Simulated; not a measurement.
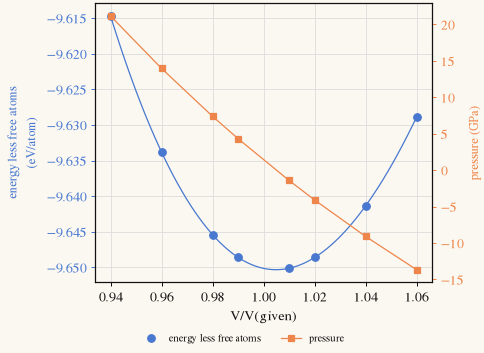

The figure shows the energy less free atoms and pressure against V/V(given) for C, space group Fmmm (No. 69).

Cell as given: a = 3.967 Å, b = 3.566 Å, c = 2.456 Å, α = 80.09°, β = 62.33°, γ = 37.59°; 2 atoms.

How it was computed, with an electronic-structure code: periodic Kohn-Sham DFT of a crystal at fixed atoms, scaled to the stated factor times the given cell; pressure positive in compression, energy less spherical unpolarised free atoms. Level: PBEsol.

method all-electron LAPW; relativity scalar; k mesh 18×18×18; occupations Fermi–Dirac; smearing width 0.05 eV; basis error target 0.25 (meV/atom); nucleus Gaussian.

V(given) is 8.74 Å³/atom.

The numbers behind the figure:

```
V/V(given)  energy less free atoms (eV/atom)  pressure (GPa)
      0.94                           -9.6147            21.2
      0.96                           -9.6338            14.0
      0.98                           -9.6454             7.4
      0.99                           -9.6486             4.3
      1.01                           -9.6501            -1.4
      1.02                           -9.6486            -4.1
      1.04                           -9.6414            -9.1
      1.06                           -9.6289           -13.7
```

Keep in mind: small gap, it may come from the mesh; the atomic fractions, and in a volume scan the shape, are frozen while scaling, which makes layered, chain and framework solids too stiff.

Timing: 8 timed runs behind this (inputs of 2 atoms) took 1.8 to 2 min of wall time each (median 1.8 min), on one thread of Arm Neoverse V2. Launch command: `dft run input.yaml --threads 1 --pin off --max-ram 3072MiB --backend cpu --events-out ev --progress --plain --runs-dir out`. The hosts were shared, so the times are rough. The program was a development build.
